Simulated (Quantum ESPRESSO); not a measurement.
# Relaxation of cell and atoms, with input and output: Ni (part 1 of 4)

System: Ni (Fm-3m, 1 atom in the cell).
Method: Kohn-Sham DFT of a periodic cell, PBEsol, DFT+U, PseudoDojo 0.4 SR PBEsol stringent, spin-polarised (Quantum ESPRESSO 7.5).

The structure derives from a Materials Project entry.

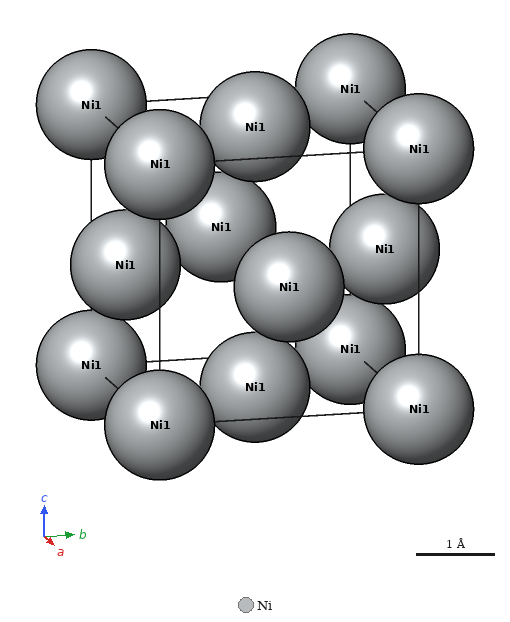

*The structure as given in the input (spheres-only view of the cell 4 times as large as that of the calculation, set on its symmetry axes, seen slightly off an axis; atoms are numbered from 1 in the order of the input).*

**Results in brief**

- outcome: converged
- space group (tolerance 0.01 Å): Fm-3m (225)
- electrons treated: 18
- free energy: −4599.2989 eV
- Fermi energy: 18.833 eV
- gap on the k-point mesh: none (metallic)
- net moment of the cell: 0.94 μB
- integrated absolute moment: 0.99 μB
- pressure: 0.01 GPa
- final volume: 10.55 Å³
- largest force (length of the vector) at the end: under 0.001 eV/Å
- final cell: a = 2.462 Å, b = 2.462 Å, c = 2.462 Å, α = 60.00°, β = 60.00°, γ = 60.00°
- hardware: 1 thread of Arm Neoverse V1, 24 GiB of memory available, shared host
- wall time: 2.7 min
- peak memory: 0.1 GiB

**Remarks**

Points of doubt noted for this run: coarse mesh. The k-point mesh is coarse for a cell of this size, so the results may not be converged.

**Input**
```
&CONTROL
  calculation = 'vc-relax'
  prefix = 'pwscf'
  outdir = './tmp'
  pseudo_dir = './pseudo'
  tprnfor = .true.
  tstress = .true.
  disk_io = 'low'
  nstep = 40
  forc_conv_thr = 0.0004
  etot_conv_thr = 1d-05
/
&SYSTEM
  ibrav = 0
  nat = 1
  ntyp = 1
  ecutwfc = 104
  nbnd = 18
  occupations = 'smearing'
  smearing = 'fd'
  degauss = 0.00367493
  nspin = 2
  starting_magnetization(1) = 0.0556
  starting_ns_eigenvalue(1,1,1) = 0.104
  starting_ns_eigenvalue(2,1,1) = 0.873
  starting_ns_eigenvalue(3,1,1) = 0.172
  starting_ns_eigenvalue(4,1,1) = 0.855
  starting_ns_eigenvalue(5,1,1) = 0.372
  starting_ns_eigenvalue(1,2,1) = 0.581
  starting_ns_eigenvalue(2,2,1) = 0.526
  starting_ns_eigenvalue(3,2,1) = 0.16
  starting_ns_eigenvalue(4,2,1) = 0.907
  starting_ns_eigenvalue(5,2,1) = 0.033
  nosym = .true.
/
&ELECTRONS
  conv_thr = 2d-10
  electron_maxstep = 120
  mixing_beta = 0.3
/
&IONS
  ion_dynamics = 'bfgs'
/
&CELL
  cell_dynamics = 'bfgs'
  press = 0
  press_conv_thr = 0.3
/
ATOMIC_SPECIES
Ni    58.6934 Ni.upf
CELL_PARAMETERS angstrom
   0.0000000000    1.7375729330    1.7375729330
   1.7375729330    0.0000000000    1.7375729330
   1.7375729330    1.7375729330    0.0000000000
ATOMIC_POSITIONS crystal
Ni     0.0000000000    0.0000000000    0.0000000000
K_POINTS automatic
5 5 5 0 0 0
HUBBARD {atomic}
U Ni-3d 2.0
```

Run as:
```bash
OMP_NUM_THREADS=1 pw.x -in pw.in > pw.out
```

**What the program printed**
```
This program is part of the open-source Quantum ESPRESSO suite
     for quantum simulation of materials; please cite
         "P. Giannozzi et al., J. Phys.:Condens. Matter 21 395502 (2009);
         "P. Giannozzi et al., J. Phys.:Condens. Matter 29 465901 (2017);
         "P. Giannozzi et al., J. Chem. Phys. 152 154105 (2020);
          URL
     in publications or presentations arising from this work. More details at

     G-vector sticks info
     --------------------
     sticks:   dense  smooth     PW     G-vecs:    dense   smooth      PW
     Sum         613     613    199                10081    10081    1807

     Using Slab Decomposition

     bravais-lattice index     =            0
     lattice parameter (alat)  =       4.6436  a.u.
     unit-cell volume          =      70.8037 (a.u.)^3
     number of atoms/cell      =            1
     number of atomic types    =            1
     number of electrons       =        18.00
     number of Kohn-Sham states=           18
     kinetic-energy cutoff     =     104.0000  Ry
     charge density cutoff     =     416.0000  Ry
     scf convergence threshold =      2.0E-10
     mixing beta               =       0.3000
     number of iterations used =            8  plain     mixing
     energy convergence thresh.=      1.0E-05
     force convergence thresh. =      4.0E-04
     press convergence thresh. =      3.0E-01
     Exchange-correlation= PBESOL
                           (   1   4  10   8   0   0   0)
     nstep                     =           40

     Hubbard projectors: atomic
     Hubbard parameters of DFT+U (Dudarev formulation) in eV:
     U(Ni-3d) =  2.0000

     Internal variables: lda_plus_u =T, lda_plus_u_kind = 0

     Internal variables: orbital_resolved =F, hub_pot_fix =F, apply_U = F

     celldm(1)=   4.643623  celldm(2)=   0.000000  celldm(3)=   0.000000
     celldm(4)=   0.000000  celldm(5)=   0.000000  celldm(6)=   0.000000

     crystal axes: (cart. coord. in units of alat)
               a(1) = (   0.000000   0.707107   0.707107 )
               a(2) = (   0.707107   0.000000   0.707107 )
               a(3) = (   0.707107   0.707107   0.000000 )

     reciprocal axes: (cart. coord. in units 2 pi/alat)
               b(1) = ( -0.707107  0.707107  0.707107 )
               b(2) = (  0.707107 -0.707107  0.707107 )
               b(3) = (  0.707107  0.707107 -0.707107 )

     PseudoPot. # 1 for Ni read from file:
     Ni.upf
     Pseudo is Norm-conserving + core correction, Zval = 18.0
     Generated using ONCVPSP code by D. R. Hamann
     Using radial grid of 1356 points,  6 beta functions with:
                l(1) =   0
                l(2) =   0
                l(3) =   1
                l(4) =   1
                l(5) =   2
                l(6) =   2

     atomic species   valence    mass     pseudopotential
     Ni               18.00    58.69340     Ni( 1.00)

     Starting magnetic structure
     atomic species   magnetization
     Ni              0.056

     No symmetry found

   Cartesian axes

     site n.     atom                  positions (alat units)
         1        Ni     tau(   1) = (   0.0000000   0.0000000   0.0000000  )

     number of k points=    63  Fermi-Dirac smearing, width (Ry)=  0.0037
                       cart. coord. in units 2pi/alat
        k(    1) = (   0.0000000   0.0000000   0.0000000), wk =   0.0080000
        k(    2) = (   0.1414214   0.1414214  -0.1414214), wk =   0.0160000
        k(    3) = (   0.2828427   0.2828427  -0.2828427), wk =   0.0160000
        k(    4) = (   0.1414214  -0.1414214   0.1414214), wk =   0.0160000
        k(    5) = (   0.2828427  -0.0000000   0.0000000), wk =   0.0160000
        k(    6) = (   0.4242641   0.1414214  -0.1414214), wk =   0.0160000
        k(    7) = (  -0.1414214  -0.4242641   0.4242641), wk =   0.0160000
        k(    8) = (   0.0000000  -0.2828427   0.2828427), wk =   0.0160000
        k(    9) = (   0.2828427  -0.2828427   0.2828427), wk =   0.0160000
        k(   10) = (   0.4242641  -0.1414214   0.1414214), wk =   0.0160000
        k(   11) = (   0.5656854  -0.0000000   0.0000000), wk =   0.0160000
        k(   12) = (   0.0000000  -0.5656854   0.5656854), wk =   0.0160000
        k(   13) = (   0.1414214  -0.4242641   0.4242641), wk =   0.0160000
        k(   14) = (  -0.1414214   0.1414214   0.1414214), wk =   0.0160000
        k(   15) = (  -0.0000000   0.2828427   0.0000000), wk =   0.0160000
        k(   16) = (   0.1414214   0.4242641  -0.1414214), wk =   0.0160000
        k(   17) = (  -0.4242641  -0.1414214   0.4242641), wk =   0.0160000
        k(   18) = (  -0.2828427   0.0000000   0.2828427), wk =   0.0160000
        k(   19) = (   0.0000000  -0.0000000   0.2828427), wk =   0.0160000
        k(   20) = (   0.1414214   0.1414214   0.1414214), wk =   0.0160000
        k(   21) = (   0.2828427   0.2828427   0.0000000), wk =   0.0160000
        k(   22) = (  -0.2828427  -0.2828427   0.5656854), wk =   0.0160000
        k(   23) = (  -0.1414214  -0.1414214   0.4242641), wk =   0.0160000
        k(   24) = (   0.1414214  -0.1414214   0.4242641), wk =   0.0160000
        k(   25) = (   0.2828427  -0.0000000   0.2828427), wk =   0.0160000
        k(   26) = (   0.4242641   0.1414214   0.1414214), wk =   0.0160000
        k(   27) = (  -0.1414214  -0.4242641   0.7071068), wk =   0.0160000
        k(   28) = (   0.0000000  -0.2828427   0.5656854), wk =   0.0160000
        k(   29) = (  -0.4242641   0.4242641  -0.1414214), wk =   0.0160000
        k(   30) = (  -0.2828427   0.5656854  -0.2828427), wk =   0.0160000
        k(   31) = (  -0.1414214   0.7071068  -0.4242641), wk =   0.0160000
        k(   32) = (  -0.7071068   0.1414214   0.1414214), wk =   0.0160000
        k(   33) = (  -0.5656854   0.2828427  -0.0000000), wk =   0.0160000
        k(   34) = (  -0.2828427   0.2828427   0.0000000), wk =   0.0160000
        k(   35) = (  -0.1414214   0.4242641  -0.1414214), wk =   0.0160000
        k(   36) = (   0.0000000   0.5656854  -0.2828427), wk =   0.0160000
        k(   37) = (  -0.5656854  -0.0000000   0.2828427), wk =   0.0160000
        k(   38) = (  -0.4242641   0.1414214   0.1414214), wk =   0.0160000
        k(   39) = (  -0.2828427   0.2828427   0.2828427), wk =   0.0160000
        k(   40) = (  -0.1414214   0.4242641   0.1414214), wk =   0.0160000
        k(   41) = (  -0.0000000   0.5656854   0.0000000), wk =   0.0160000
        k(   42) = (  -0.5656854   0.0000000   0.5656854), wk =   0.0160000
        k(   43) = (  -0.4242641   0.1414214   0.4242641), wk =   0.0160000
        k(   44) = (  -0.1414214   0.1414214   0.4242641), wk =   0.0160000
        k(   45) = (   0.0000000   0.2828427   0.2828427), wk =   0.0160000
        k(   46) = (   0.1414214   0.4242641   0.1414214), wk =   0.0160000
        k(   47) = (  -0.4242641  -0.1414214   0.7071068), wk =   0.0160000
        k(   48) = (  -0.2828427   0.0000000   0.5656854), wk =   0.0160000
        k(   49) = (   0.0000000  -0.0000000   0.5656854), wk =   0.0160000
        k(   50) = (   0.1414214   0.1414214   0.4242641), wk =   0.0160000
        k(   51) = (   0.2828427   0.2828427   0.2828427), wk =   0.0160000
        k(   52) = (  -0.2828427  -0.2828427   0.8485281), wk =   0.0160000
        k(   53) = (  -0.1414214  -0.1414214   0.7071068), wk =   0.0160000
        k(   54) = (  -0.5656854   0.5656854  -0.0000000), wk =   0.0160000
        k(   55) = (  -0.4242641   0.7071068  -0.1414214), wk =   0.0160000
        k(   56) = (  -0.2828427   0.8485281  -0.2828427), wk =   0.0160000
        k(   57) = (  -0.8485281   0.2828427   0.2828427), wk =   0.0160000
        k(   58) = (  -0.7071068   0.4242641   0.1414214), wk =   0.0160000
        k(   59) = (  -0.4242641   0.4242641   0.1414214), wk =   0.0160000
        k(   60) = (  -0.2828427   0.5656854   0.0000000), wk =   0.0160000
        k(   61) = (  -0.1414214   0.7071068  -0.1414214), wk =   0.0160000
        k(   62) = (  -0.7071068   0.1414214   0.4242641), wk =   0.0160000
        k(   63) = (  -0.5656854   0.2828427   0.2828427), wk =   0.0160000

     Dense  grid:    10081 G-vectors     FFT dimensions: (  32,  32,  32)

     Generating pointlists ...
     new r_m :   0.4125 (alat units)  1.9155 (a.u.) for type    1

     Initial potential from superposition of free atoms

     starting charge      17.9998, renormalised to      18.0000

     STARTING HUBBARD OCCUPATIONS:

     =================== HUBBARD OCCUPATIONS ===================
     ------------------------ ATOM    1 ------------------------
     Tr[ns(  1)] (up, down, total) =   5.00000  3.00000  8.00000
     Atomic magnetic moment for atom   1 =   2.00000
     SPIN  1
     eigenvalues:
       1.000  1.000  1.000  1.000  1.000
     eigenvectors (columns):
       1.000  0.000  0.000  0.000  0.000
       0.000  1.000  0.000  0.000  0.000
       0.000  0.000  1.000  0.000  0.000
       0.000  0.000  0.000  1.000  0.000
       0.000  0.000  0.000  0.000  1.000
     occupation matrix ns (before diag.):
       1.000  0.000  0.000  0.000  0.000
       0.000  1.000  0.000  0.000  0.000
       0.000  0.000  1.000  0.000  0.000
       0.000  0.000  0.000  1.000  0.000
       0.000  0.000  0.000  0.000  1.000
     SPIN  2
     eigenvalues:
       0.600  0.600  0.600  0.600  0.600
     eigenvectors (columns):
       1.000  0.000  0.000  0.000  0.000
       0.000  1.000  0.000  0.000  0.000
       0.000  0.000  1.000  0.000  0.000
       0.000  0.000  0.000  1.000  0.000
       0.000  0.000  0.000  0.000  1.000
     occupation matrix ns (before diag.):
       0.600  0.000  0.000  0.000  0.000
       0.000  0.600  0.000  0.000  0.000
       0.000  0.000  0.600  0.000  0.000
       0.000  0.000  0.000  0.600  0.000
       0.000  0.000  0.000  0.000  0.600

     Number of occupied Hubbard levels =    8.0000

     Atomic wfc used for Hubbard projectors are NOT orthogonalized

     Starting wfcs are   10 randomized atomic wfcs +    8 random wfcs

     Self-consistent Calculation

     iteration #  1     ecut=   104.00 Ry     beta= 0.30
     Davidson diagonalization with overlap
     ethr =  1.00E-02,  avg # of iterations =  5.2

     =================== HUBBARD OCCUPATIONS ===================
     ------------------------ ATOM    1 ------------------------
     Tr[ns(  1)] (up, down, total) =   4.90030  4.07493  8.97523
     Atomic magnetic moment for atom   1 =   0.82538
     SPIN  1
     eigenvalues:
       0.978  0.978  0.978  0.983  0.983
     eigenvectors (columns):
       0.001  0.000 -0.000 -0.972  0.236
       0.362  0.468  0.806  0.000 -0.000
       0.592 -0.784  0.189  0.000  0.000
       0.000  0.000 -0.000  0.236  0.972
       0.720  0.409 -0.561  0.001 -0.000
     occupation matrix ns (before diag.):
       0.983 -0.000 -0.000  0.000 -0.000
      -0.000  0.978 -0.000 -0.000 -0.000
      -0.000 -0.000  0.978  0.000 -0.000
       0.000 -0.000  0.000  0.983 -0.000
      -0.000 -0.000 -0.000 -0.000  0.978
     SPIN  2
     eigenvalues:
       0.782  0.782  0.782  0.864  0.864
     eigenvectors (columns):
       0.000  0.000 -0.000 -0.377 -0.926
       0.513 -0.830  0.220 -0.000  0.000
       0.857  0.509 -0.077  0.000  0.000
      -0.000 -0.000 -0.000  0.926 -0.377
      -0.047  0.228  0.973 -0.000 -0.000
     occupation matrix ns (before diag.):
       0.864 -0.000 -0.000  0.000  0.000
      -0.000  0.782 -0.000 -0.000  0.000
      -0.000 -0.000  0.782  0.000  0.000
       0.000 -0.000  0.000  0.864  0.000
       0.000  0.000  0.000  0.000  0.782

     Number of occupied Hubbard levels =    8.9752

     WARNING!!! Modifying starting ns matrices according to input values

     =================== HUBBARD OCCUPATIONS ===================
     ------------------------ ATOM    1 ------------------------
     Tr[ns(  1)] (up, down, total) =   2.37600  2.20700  4.58300
     Atomic magnetic moment for atom   1 =   0.16900
     SPIN  1
     eigenvalues:
       0.104  0.172  0.372  0.855  0.873
     eigenvectors (columns):
       0.001 -0.000 -0.236 -0.972 -0.000
       0.362  0.806  0.000  0.000 -0.468
       0.592  0.189 -0.000  0.000  0.784
       0.000 -0.000 -0.972  0.236 -0.000
       0.720 -0.561  0.000  0.001 -0.409
     occupation matrix ns (before diag.):
       0.828 -0.000 -0.000 -0.111 -0.000
      -0.000  0.317 -0.272  0.000  0.116
      -0.000 -0.272  0.579 -0.000 -0.253
      -0.111  0.000 -0.000  0.399  0.000
      -0.000  0.116 -0.253  0.000  0.254
     SPIN  2
     eigenvalues:
       0.033  0.160  0.526  0.581  0.907
     eigenvectors (columns):
      -0.926 -0.000  0.000 -0.000 -0.377
       0.000  0.220 -0.830 -0.513 -0.000
       0.000 -0.077  0.509 -0.857  0.000
      -0.377 -0.000 -0.000  0.000  0.926
      -0.000  0.973  0.228  0.047 -0.000
     occupation matrix ns (before diag.):
       0.157  0.000 -0.000 -0.305 -0.000
       0.000  0.523  0.030 -0.000 -0.079
      -0.000  0.030  0.564  0.000  0.025
      -0.305 -0.000  0.000  0.783 -0.000
      -0.000 -0.079  0.025 -0.000  0.180

     Number of occupied Hubbard levels =    4.5830

     Threshold (ethr) on eigenvalues was too large:
     Diagonalizing with lowered threshold

     Davidson diagonalization with overlap
     ethr =  3.10E-05,  avg # of iterations =  2.9

     total energy              =    -337.93215507 Ry
     estimated scf accuracy    <       0.22607233 Ry

     total magnetization       =     0.95 Bohr mag/cell
     absolute magnetization    =     0.97 Bohr mag/cell

     iteration #  2     ecut=   104.00 Ry     beta= 0.30
     Davidson diagonalization with overlap
     ethr =  1.26E-03,  avg # of iterations =  1.0

     total energy              =    -338.02410828 Ry
     estimated scf accuracy    <       0.10149684 Ry

     total magnetization       =     0.96 Bohr mag/cell
     absolute magnetization    =     0.97 Bohr mag/cell

     iteration #  3     ecut=   104.00 Ry     beta= 0.30
     Davidson diagonalization with overlap
     ethr =  5.64E-04,  avg # of iterations =  1.0

     total energy              =    -338.04028885 Ry
     estimated scf accuracy    <       0.02002743 Ry

     total magnetization       =     0.94 Bohr mag/cell
     absolute magnetization    =     0.96 Bohr mag/cell

     iteration #  4     ecut=   104.00 Ry     beta= 0.30
     Davidson diagonalization with overlap
     ethr =  1.11E-04,  avg # of iterations =  1.0

     total energy              =    -338.04109072 Ry
     estimated scf accuracy    <       0.00293378 Ry

     total magnetization       =     0.94 Bohr mag/cell
     absolute magnetization    =     0.97 Bohr mag/cell

     iteration #  5     ecut=   104.00 Ry     beta= 0.30
     Davidson diagonalization with overlap
     ethr =  1.63E-05,  avg # of iterations =  1.0

     total energy              =    -338.04141672 Ry
     estimated scf accuracy    <       0.00137856 Ry

     total magnetization       =     0.94 Bohr mag/cell
     absolute magnetization    =     0.98 Bohr mag/cell

     iteration #  6     ecut=   104.00 Ry     beta= 0.30
     Davidson diagonalization with overlap
     ethr =  7.66E-06,  avg # of iterations =  1.0

     total energy              =    -338.04175554 Ry
     estimated scf accuracy    <       0.00059007 Ry

     total magnetization       =     0.94 Bohr mag/cell
     absolute magnetization    =     0.98 Bohr mag/cell

     iteration #  7     ecut=   104.00 Ry     beta= 0.30
     Davidson diagonalization with overlap
     ethr =  3.28E-06,  avg # of iterations =  1.0

     total energy              =    -338.04200106 Ry
     estimated scf accuracy    <       0.00024246 Ry

     total magnetization       =     0.94 Bohr mag/cell
     absolute magnetization    =     0.99 Bohr mag/cell

     iteration #  8     ecut=   104.00 Ry     beta= 0.30
     Davidson diagonalization with overlap
     ethr =  1.35E-06,  avg # of iterations =  1.1

     total energy              =    -338.04207733 Ry
     estimated scf accuracy    <       0.00005054 Ry

     total magnetization       =     0.94 Bohr mag/cell
     absolute magnetization    =     0.99 Bohr mag/cell

     iteration #  9     ecut=   104.00 Ry     beta= 0.30
     Davidson diagonalization with overlap
     ethr =  2.81E-07,  avg # of iterations =  1.0

     total energy              =    -338.04213340 Ry
     estimated scf accuracy    <       0.00010466 Ry

     total magnetization       =     0.94 Bohr mag/cell
     absolute magnetization    =     0.99 Bohr mag/cell

     iteration # 10     ecut=   104.00 Ry     beta= 0.30
     Davidson diagonalization with overlap
     ethr =  2.81E-07,  avg # of iterations =  1.0

     total energy              =    -338.04209002 Ry
     estimated scf accuracy    <       0.00006721 Ry

     total magnetization       =     0.94 Bohr mag/cell
     absolute magnetization    =     0.99 Bohr mag/cell

     iteration # 11     ecut=   104.00 Ry     beta= 0.30
     Davidson diagonalization with overlap
     ethr =  2.81E-07,  avg # of iterations =  1.5

     total energy              =    -338.04220994 Ry
     estimated scf accuracy    <       0.00000376 Ry

     total magnetization       =     0.94 Bohr mag/cell
     absolute magnetization    =     0.99 Bohr mag/cell

     iteration # 12     ecut=   104.00 Ry     beta= 0.30
     Davidson diagonalization with overlap
     ethr =  2.09E-08,  avg # of iterations =  1.0

     total energy              =    -338.04221196 Ry
     estimated scf accuracy    <       0.00000247 Ry

     total magnetization       =     0.94 Bohr mag/cell
     absolute magnetization    =     0.99 Bohr mag/cell

     iteration # 13     ecut=   104.00 Ry     beta= 0.30
     Davidson diagonalization with overlap
     ethr =  1.37E-08,  avg # of iterations =  1.0

     total energy              =    -338.04221275 Ry
     estimated scf accuracy    <       0.00000028 Ry

     total magnetization       =     0.94 Bohr mag/cell
     absolute magnetization    =     0.99 Bohr mag/cell
```
